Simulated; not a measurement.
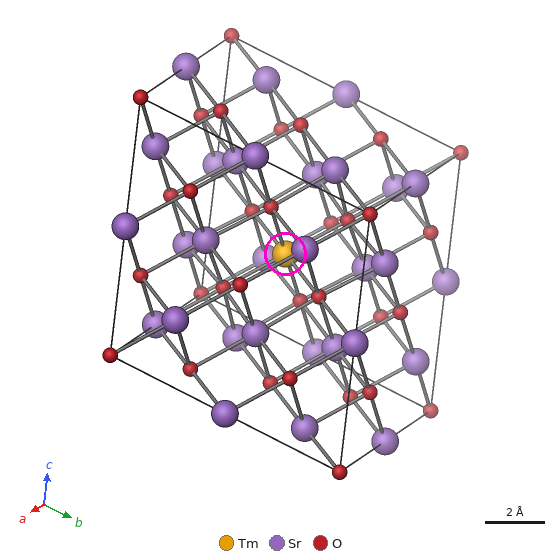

Ball-and-stick representation of a periodic structure, projected slightly off an axis. The frame is the supercell; atoms at its boundary are shown with their periodic copies. The host is SrO, in a cell of 32 sites, and the cell is neutral. A ring marks the defect's site.

Question: Describe the defect.

Answer: Thulium on a strontium site (a substitutional impurity). It is bonded to six O in an octahedral arrangement at about 2.5 Å.

The atoms were relaxed in the host's cell with the program, DFT PBEsol, scalar-relativistic, plane waves, PAW.

The PBEsol relaxation behind this needed 1.7 min of wall time on 8 threads of Intel Xeon at 2.5 GHz (Skylake/Cascade Lake). Shared machine; development build.
